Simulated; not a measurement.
Ag: several calculations on one system

**1. Relaxation**

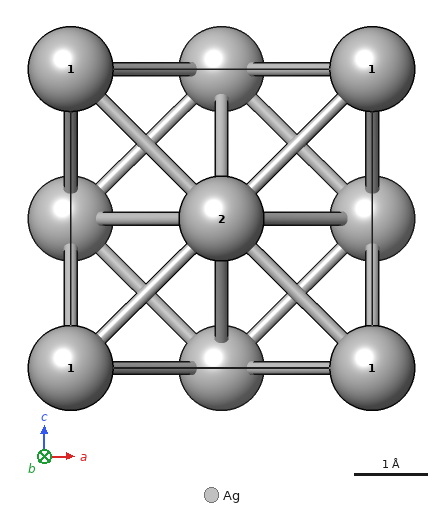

This is the input geometry for a relaxation of a crystal of Ag (set up in Immm). The picture is a ball-and-stick view of the larger cell on standard axes (2 times the calculation's cell), seen along the b axis.

Case: uniaxial strain along a of +1.5 %; b, c and atoms relaxed.

Theory: DFT PBE, scalar-relativistic, plane waves, PAW.

Input file:
```yaml
crystal:
  lattice:
    - [2.1048553496, 2.1048553496, 0.0]
    - [-2.0659725537, 2.0659725537, 0.0]
    - [0.0, 0.0, 4.1319451074]
  atoms:
    - { symbol: Ag, position: [0.0, 0.0, 0.0] }
    - { symbol: Ag, position: [0.5, 0.5, 0.5] }
basis:
  ecutwfc: 420
kpoints:
  mp_grid: { grid: [18, 18, 12] }
hamiltonian:
  xc: pbe
scf:
  occupations: { method: gaussian, width: 0.1 }
output:
  forces: true
  stress: true
  eigenvalues: true
relax:
  adjacent_minimum: "off"
  f_tol: 0.008
  max_steps: 40
  cell: { stress_tol: 0.015, fix: [a, angles] }
```

Command:
```bash
dft run input.yaml --threads 1 --pin off --max-ram 2560MiB --backend cpu --events-out ev --progress --plain --runs-dir out
```

Q: Predict the outcome.

A: The atoms keep their places relative to the cell (all moves are under 0.005 Å). Cell: a = b 4.171 → 4.183 Å (+0.3 %), c 4.132 → 4.097 Å (−0.8 %), γ 88.9° → 89.3°. Volume −0.2 %. Some distances before and after: Ag1–Ag1 2.922 → 2.939 Å, Ag1–Ag2 2.936 → 2.928 Å. The space group, which depends on the tolerance, stays Immm (No. 71). After 3 accepted moves (4 points after the start) the energy has fallen by 0.3 meV per atom. All forces vanish by symmetry, so only the cell relaxes. Pressure: −0.58 GPa at the start and −0.38 GPa at the end. The SCF was repeated once at an unchanged geometry on a basis and grid sized afresh for the cell, which shifted the energy by less than 0.05 meV per atom at most. The run took 83 s on 1 thread of Intel(R) Xeon(R) 6975P-C (Granite Rapids), with other jobs on the host, peak memory 0.72 GiB.

The end point in the same view:

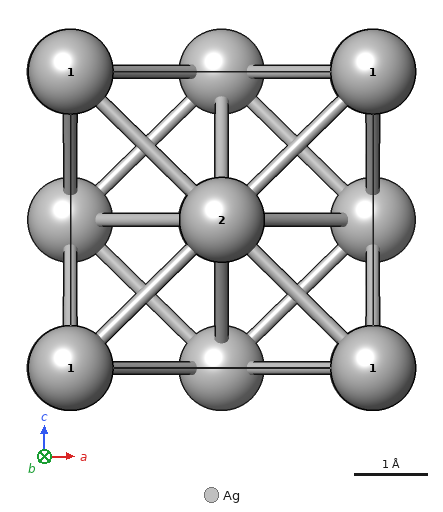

**2. Relaxation**

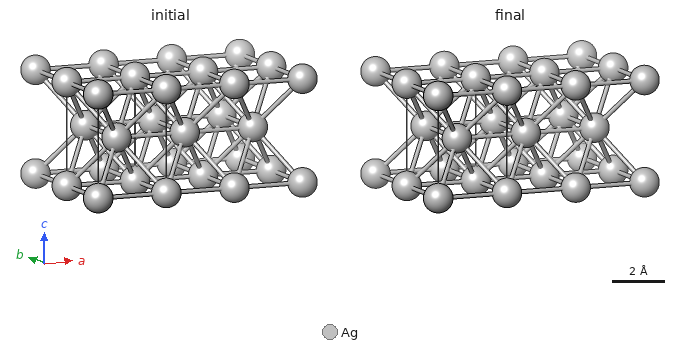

The structure of solid Ag (set up in Immm) before (left) and after (right) a relaxation, at one scale.

Style: ball-and-stick. Shown: the cell of the calculation, reduced to other axes, repeated 3 × 2 × 1 with one cell outlined, slightly off an axis. Lengths and directions refer to the drawn axes.

Case: uniaxial strain along a of +3.0 %; b, c and atoms relaxed.

These are results of an electronic-structure code, DFT PBE, scalar-relativistic, plane waves, PAW, not measurements. (plane-wave cutoff 420 eV; k-point mesh 18 × 18 × 12; occupations gaussian; smearing width 0.1 eV; no spin polarisation; cell relaxed at fixed a, angles; force threshold 0.008 eV/Å; at most 40 steps)

Question: Summarise the run.

Answer: The atoms keep their places relative to the cell (all moves are under 0.005 Å). Cell: a 2.911 → 2.940 Å (+1.0 %), b unchanged at 3.021 Å, c 4.116 → 4.057 Å (−1.4 %). Volume −0.5 %. Among the contacts that change: Ag–Ag 2.911 → 2.940 Å, Ag–Ag 2.939 → 2.925 Å. The space group, which depends on the tolerance, stays Immm (No. 71). The energy falls by 0.9 meV per atom in 4 accepted moves (5 points after the start). All forces vanish by symmetry, so only the cell relaxes. Pressure: −1.11 GPa at the start and −0.75 GPa at the end. At 1 point the geometry stayed and the basis and grid were re-selected for the new cell (energy shift of less than 0.05 meV per atom at most each time). Cost: 76 s on 1 thread of Intel(R) Xeon(R) 6975P-C (Granite Rapids) (shared host), peak memory 0.73 GiB.

**3. A change**

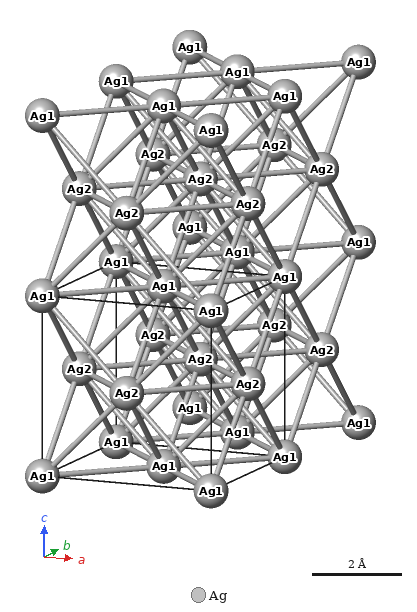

This is crystalline Ag (set up in Fm-3m). A ball-and-stick model of the conventional cell (2 times the calculation's cell), repeated 1 × 2 × 2 with one cell outlined, seen slightly off an axis. Lengths and directions refer to the drawn axes.

Level of theory: DFT PBE, scalar-relativistic, plane waves, PAW. (plane-wave cutoff 420 eV; k-point mesh 18 × 18 × 12; occupations gaussian; smearing width 0.1 eV; no spin polarisation)

Change: Uniaxial strain along a, +4.5 %, is applied. The b and c axes and the atoms are relaxed.

### What does the calculation give for the changed structure?

It costs 7.7 meV per atom. Pressure: 0.1 GPa before, −0.8 GPa after. The principal stresses (compression positive) are −2.3 GPa along [1 1 0] and none across it. Cell: a = b 4.147 → 4.254 Å (+2.6 %), c 4.147 → 3.990 Å (−3.8 %), γ 90.0° → 87.8°. Volume +1.1 %. No atom moves by more than 0.005 Å relative to the cell. Near-neighbour distances before and after: Ag–Ag 2.933 → 2.916 to 3.065 Å. The space group (tolerance 0.01 Å) goes from Fm-3m (No. 225) to Immm (No. 71).

Drawn alike, the variant:

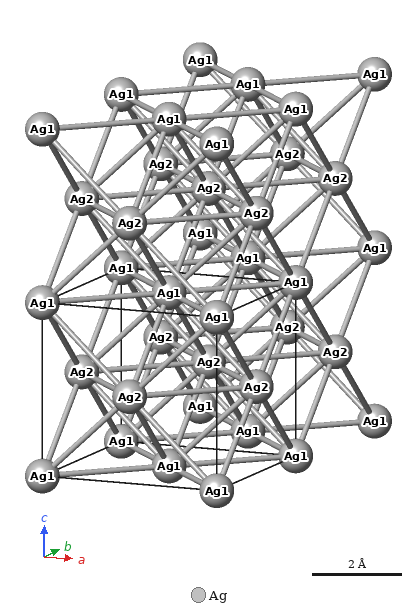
